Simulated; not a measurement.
Run report: Ti, single-point calculation (part 1 of 2)

Ti (27 atoms in the cell), computed with DFT, PBE, plane waves, PAW, no spin polarisation.

The structure derives from an entry of the Crystallography Open Database.

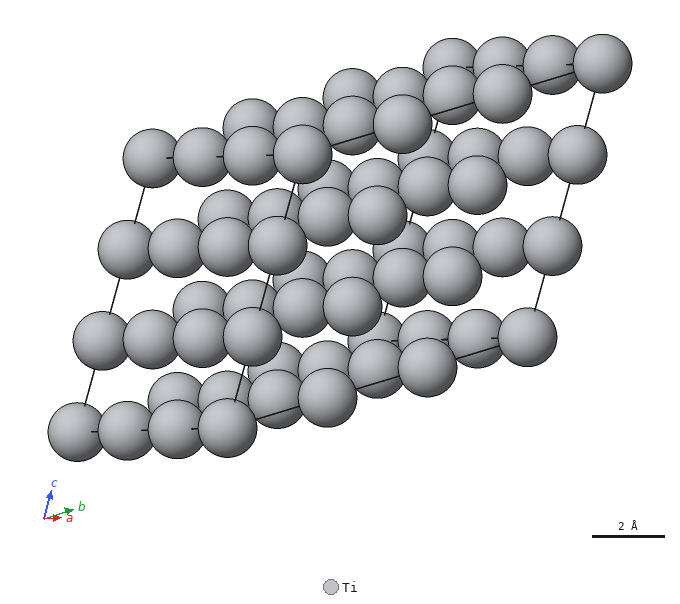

The input geometry (spheres-only view of the cell of the calculation, seen at an oblique angle). An atom can appear more than once, as a periodic image.

## Summary

```json
{"quantity": "outcome", "value": "converged"}
{"quantity": "space group (tolerance 0.01 Å)", "value": "Fm-3m (225)"}
{"quantity": "electrons treated", "value": "324"}
{"quantity": "free energy", "value": "−67489.5279 eV"}
{"quantity": "Fermi energy", "value": "13.259 eV"}
{"quantity": "gap on the k-point mesh", "value": "none (metallic)"}
{"quantity": "pressure", "value": "0.05 GPa"}
{"quantity": "largest force (length of the vector)", "value": "under 0.001 eV/Å"}
{"quantity": "hardware", "value": "4 threads of Arm Neoverse V2, 24 GiB of memory available, shared host"}
{"quantity": "wall time", "value": "12 s (CPU time 46 s)"}
{"quantity": "peak memory", "value": "2.3 GiB"}
```

## Notes

Settings noted for this run: scf.convergence.dr2_threshold set to 0.0001. These settings are looser than, or depart from, a standard set-up, so the numbers are not reference values for this system. The program warns: the SCF threshold is loose for the printed forces; the SCF threshold is looser than advised for the printed stress.

## The input
```yaml
crystal:
  lattice:
    - [0.0, 6.1680525689, -6.1680525689]
    - [-6.1680525689, 0.0, -6.1680525689]
    - [-6.1680525689, 6.1680525689, 0.0]
  atoms:
    - { symbol: Ti, position: [0.6666666667, 0.6666666667, 0.0] }
    - { symbol: Ti, position: [0.3333333333, 0.6666666667, 0.0] }
    - { symbol: Ti, position: [0.6666666667, 0.3333333333, 0.0] }
    - { symbol: Ti, position: [0.0, 0.6666666667, 0.0] }
    - { symbol: Ti, position: [0.3333333333, 0.3333333333, 0.0] }
    - { symbol: Ti, position: [0.6666666667, 0.0, 0.0] }
    - { symbol: Ti, position: [0.0, 0.3333333333, 0.0] }
    - { symbol: Ti, position: [0.3333333333, 0.0, 0.0] }
    - { symbol: Ti, position: [0.0, 0.0, 0.0] }
    - { symbol: Ti, position: [0.6666666667, 0.6666666667, 0.3333333333] }
    - { symbol: Ti, position: [0.3333333333, 0.6666666667, 0.3333333333] }
    - { symbol: Ti, position: [0.6666666667, 0.3333333333, 0.3333333333] }
    - { symbol: Ti, position: [0.0, 0.6666666667, 0.3333333333] }
    - { symbol: Ti, position: [0.3333333333, 0.3333333333, 0.3333333333] }
    - { symbol: Ti, position: [0.6666666667, 0.0, 0.3333333333] }
    - { symbol: Ti, position: [0.0, 0.3333333333, 0.3333333333] }
    - { symbol: Ti, position: [0.3333333333, 0.0, 0.3333333333] }
    - { symbol: Ti, position: [0.0, 0.0, 0.3333333333] }
    - { symbol: Ti, position: [0.6666666667, 0.6666666667, 0.6666666667] }
    - { symbol: Ti, position: [0.3333333333, 0.6666666667, 0.6666666667] }
    - { symbol: Ti, position: [0.6666666667, 0.3333333333, 0.6666666667] }
    - { symbol: Ti, position: [0.0, 0.6666666667, 0.6666666667] }
    - { symbol: Ti, position: [0.3333333333, 0.3333333333, 0.6666666667] }
    - { symbol: Ti, position: [0.6666666667, 0.0, 0.6666666667] }
    - { symbol: Ti, position: [0.0, 0.3333333333, 0.6666666667] }
    - { symbol: Ti, position: [0.3333333333, 0.0, 0.6666666667] }
    - { symbol: Ti, position: [0.0, 0.0, 0.6666666667] }
basis:
  ecutwfc: 420
  xc_grid: 2
kpoints:
  mp_grid: { grid: [4, 4, 4], shift: [0.0, 0.0, 0.0] }
hamiltonian:
  xc: pbe
scf:
  occupations: { method: gaussian, width: 0.1 }
  convergence: { dr2_threshold: 0.0001 }
output:
  forces: true
  eigenvalues: true
  stress: true
```

Command:
```bash
dft run input.yaml --threads 4 --pin off --max-ram 10240MiB --backend cpu --events-out ev --progress --plain --runs-dir out
```

## Output
```
Warning: scf.convergence.dr2_threshold = 1e-4 eV is looser than this run's default, which is 1e-7 eV or tighter. The error in the forces grows as the threshold's square root, so leave the key out unless less accurate forces are enough
Warning: output.stress: scf.convergence.dr2_threshold = 1e-4 eV is looser than the 2.7e-9 eV advised for a printed stress (1e-10 eV for each atom of the cell: 27). What an SCF threshold leaves in a stress goes as its square root, and in the free energy as the threshold itself, and one threshold admits the most on a small cell: of the crystals measured, under no hybrid functional and no lock of the moments, on runs that ended without the residual-converged pass, on stresses that held no estimate of that error, the worst erred by over 100 MPa in a component at 1e-7 eV an atom and by under 5 at 1e-10. Set scf.convergence.dr2_threshold to 2.7e-9 eV or tighter. The threshold is an SCF's pass mark: one that does not reach it within its budget of iterations ends unconverged, or closes short of it on a stop that the run arms, and scf.convergence.dr2_threshold's page says what that costs each kind of run
Engine: dft, aarch64-unknown-linux-gnu
Pseudopotentials: kind: paw
Pseudopotential: Ti, paw, valence charge 12, recommended cutoff 420 eV (normal), Ti.paw
Functional definition: PBE
  parameter kappa = 0.804
  parameter beta = 0.06672455060314922
  exchange = pbe_x(kappa = kappa, mu = beta*pi^2/3)
  correlation = pbe_c(beta = beta)
Crystal: 27 atoms, lattice volume = 469.326 Å³
Basis set: ecut = 420 eV, 9257 PW (Γ), exchange–correlation on 120×120×120 points (8 copies of the dense FFT grid, shifted against one another)
Bands: 195, of which v1, the nominal top of the filled ones, is band 162 counted from 1 (161 counted from 0)
Symmetry: 1296 space group operations
Space group: Fm-3m (ITA 225), of the structure as read, at distance tolerance 7.8e-5 Å
k-points: 8 of 64
Non-local potential: Ti, projectors of the file, l = 0: 3, l = 1: 2, l = 2: 3, l = 3: 1
PAW form: soft (Blöchl's): semilocal exchange-correlation on the pseudo side does not see the compensation charge
PAW one-centre angular grid: Ti, 590 points (default); XC on 64 Gauss nodes
Initial density: superposition of atomic densities (neutral atoms: chi_scale 0, normalization atom), corrected by the library's trained network
Initial wavefunctions: pseudopotential atomic-orbital guess
Functional: x = pbe(κ = 0.804, μ = 0.2195149727645171), c = pbe(β = 0.06672455060314922)
SCF iter   1: F=—  HF=-67489.529204 eV  |F-HF|=—  |Δ(HF+E_count)|=         —  Δρ=2.22e-3  dr2=6.68e-3  ethr=1.77e-3  ⟨swp⟩=5.2  Hψ=5874  notcnv=0
preconditioner: auto → Kerker (q_TF=auto, 2.565 Å⁻¹)  [metal: Δε(μ)=0.022 eV  Ē_g=2.296 eV  σ=0.100 eV  W_gap=0.13  n_scr=136 (ndim 8)  ℏωp=17.8 eV  f_vac=0.000  D(μ)=54.54/eV (n_scr^D=748)]
SCF iter   2: F=—  HF=-67489.525190 eV  |F-HF|=—  |Δ(HF+E_count)|=   4.01e-3  Δρ=1.30e-3  dr2=3.80e-3  ethr=2.06e-6  ⟨swp⟩=2.5  Hψ=3350  notcnv=0  defer=3
SCF iter   3: F=—  HF=-67489.527962 eV  |F-HF|=—  |Δ(HF+E_count)|=   2.77e-3  Δρ=3.76e-4  dr2=3.91e-4  ethr=1.17e-6  ⟨swp⟩=2.0  Hψ=2577  notcnv=0  defer=3
iter 4 did not close the SCF: its close was put off for the readings that it lacked (scf_convergence_deferred on its scf_iter line)
SCF iter   4: F=-67489.527887 eV  HF=-67489.527911 eV  |F-HF|=2.34e-5  |Δ(HF+E_count)|=   5.15e-5  Δρ=1.44e-4  dr2=6.46e-5  ethr=1.21e-7  ⟨swp⟩=3.5  Hψ=3374  notcnv=0  defer=3
iter 5 did not close the SCF: its close was put off for the readings that it lacked (scf_convergence_deferred on its scf_iter line)
SCF iter   5: F=-67489.527902 eV  HF=-67489.527904 eV  |F-HF|=2.11e-6  |Δ(HF+E_count)|=   6.29e-6  Δρ=3.67e-5  dr2=5.35e-6  ethr=1.99e-8  ⟨swp⟩=2.4  Hψ=2236  notcnv=0  defer=3
SCF iter   6: F=-67489.527904 eV  HF=-67489.527904 eV  |F-HF|=2.36e-9  |Δ(HF+E_count)|=   8.10e-7  Δρ=5.12e-6  dr2=1.02e-7  ethr=1.65e-9  ⟨swp⟩=6.4  Hψ=4993  notcnv=0
SCF 1 converged in 6 iterations: F = -67489.527904 eV  dr2 = 1.02e-7
  greatest PAW one-centre occupation: 0.999 electrons in one spin orbital (limit 2), on the Ti atom at site 26 (counted from 0), in its partial waves of l = 0
```

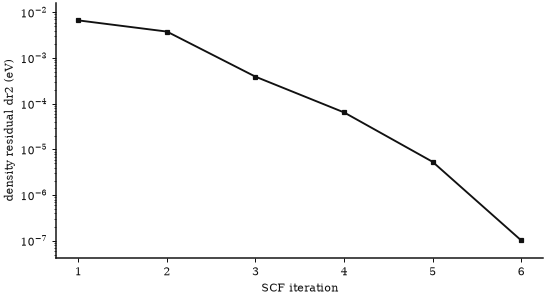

Convergence of the self-consistent field: density residual dr2 against the SCF iteration. The residual falls at every step.

```
SCF converged after 6 iterations
Free energy (F): -67489.527904 eV
Harris-Foulkes:  -67489.527904 eV  (|F-HF|=2.36e-9)
Internal energy: -67489.253869 eV  (E = F + TS)
E sigma→0 (E₀):  -67489.390886 eV
Entropy (-TS):   -0.274035 eV (-10.149 meV/atom)
Fermi energy:    13.259292 eV
--- Per-component energies (eV) ---
  E_band       = -4247.341232
  E_kinetic    = 7356.979635
  E_local      = -21957.935870  (includes V_loc(G=0)·N_el)
  E_nonlocal   = 219.668928
  E_hartree    = 9020.253994
  E_xc         = -2630.865484
  E_vxc        = -3291.329010  (∫ρ·V_xc dr)
  E_paw        = -28285.650376  (= ΣΔE_a)
  E_vpaw       = -4615.239019  (= ΣTr[D̂ρ^β])
  E_aug_tail   = 0.002812  (compensation charges beyond the density's cutoff)
  E_ewald      = -31211.707508
  E_smearing   = -0.274035  (= −TS)
  E_closure    = 0.000000  (closes the sum)
  Σ components = -67489.527904   (vs F -67489.527904, Δ=0.00e0)
--- Forces (eV/Å), atoms counted from 1 ---
  atom   1  Ti    -0.00000000    -0.00000000     0.00000000
  atom   2  Ti    -0.00000000    -0.00000000     0.00000000
  atom   3  Ti     0.00000000    -0.00000000    -0.00000000
  atom   4  Ti    -0.00000000    -0.00000000    -0.00000000
  atom   5  Ti     0.00000000    -0.00000000     0.00000000
  atom   6  Ti    -0.00000000     0.00000000    -0.00000000
  atom   7  Ti     0.00000000    -0.00000000    -0.00000000
  atom   8  Ti     0.00000000     0.00000000    -0.00000000
  atom   9  Ti    -0.00000000     0.00000000    -0.00000000
  atom  10  Ti     0.00000000    -0.00000000    -0.00000000
  atom  11  Ti     0.00000000     0.00000000    -0.00000000
  atom  12  Ti    -0.00000000    -0.00000000    -0.00000000
  atom  13  Ti    -0.00000000     0.00000000    -0.00000000
  atom  14  Ti     0.00000000    -0.00000000     0.00000000
  atom  15  Ti     0.00000000    -0.00000000     0.00000000
  atom  16  Ti     0.00000000    -0.00000000    -0.00000000
  atom  17  Ti     0.00000000    -0.00000000     0.00000000
  atom  18  Ti     0.00000000    -0.00000000     0.00000000
  atom  19  Ti    -0.00000000    -0.00000000     0.00000000
  atom  20  Ti    -0.00000000    -0.00000000     0.00000000
  atom  21  Ti     0.00000000     0.00000000     0.00000000
  atom  22  Ti     0.00000000    -0.00000000     0.00000000
  atom  23  Ti     0.00000000    -0.00000000    -0.00000000
  atom  24  Ti     0.00000000     0.00000000    -0.00000000
  atom  25  Ti     0.00000000    -0.00000000     0.00000000
  atom  26  Ti     0.00000000    -0.00000000    -0.00000000
  atom  27  Ti     0.00000000     0.00000000     0.00000000
  max |Σ_I F_I| component: 1.85e-23 eV/Å
--- Stress (GPa, compression-positive) ---
        0.047874       0.000000      -0.000000
       -0.000000       0.047874      -0.000000
        0.000000       0.000000       0.047874
  P = ⅓ Tr σ = 0.0479 GPa (0.479 kbar)
--- Band table (eV; the first three rows and the last of 8) ---
```
